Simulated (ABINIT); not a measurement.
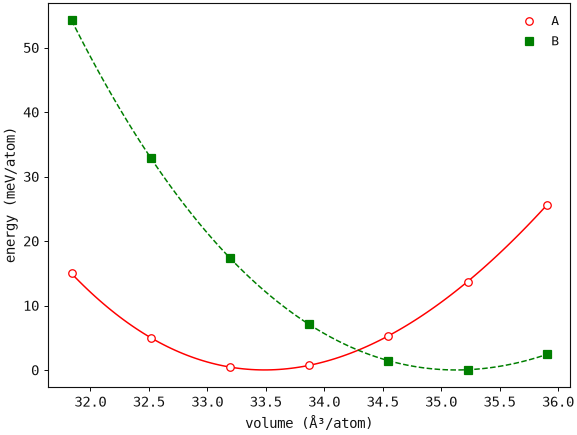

The figure compares two calculations of the energy against volume, each curve from its own zero. The first is for Bi₂Te₃, space group R-3m (No. 166).

The cell holds 5 atoms.

Method: plane-wave DFT, no spin polarisation; energies at scaled volumes of the given cell, shape and fractions fixed, counted from the fit's minimum, third-order Birch-Murnaghan fit (ABINIT 10.8.3). Level: PBEsol.

- k mesh: 7×7×7
- occupations: Fermi–Dirac
- smearing width: 0.05 eV
- potentials: JTH PAW PBE v2.0
- wave cutoff: 598.7 eV
- program settings: ecut fine grid 1197.3 eV

In the second, the level changes from PBEsol to PBE.

Q: Which of A and B is the second calculation, and what did the change do?

A: B. The equilibrium volume rises from 33.49 to 35.13 Å³/atom (+4.9 %) and the bulk modulus falls from 53.6 to 47.0 GPa (−12 %).

For both, limits of the calculation: pressures at fixed basis lie under the slope of the energies; spin-orbit coupling left out, heavy elements; the atomic fractions, and in a volume scan the shape, are frozen while scaling, which makes layered, chain and framework solids too stiff.

V0 and the bulk modulus come from third-order Birch–Murnaghan fits.

Wall-clock times with 5 atoms in the input: PBEsol equation of state, 26 min; PBE equation of state, 27 min. They ran on 4 MPI ranks of AMD EPYC 9R45 (Zen 5). Launch command: `mpirun --bind-to none -np 4 abinit run.abi > log 2>&1`. Each time covers all that its run computed. The hosts were shared with other jobs, which can slow a run.
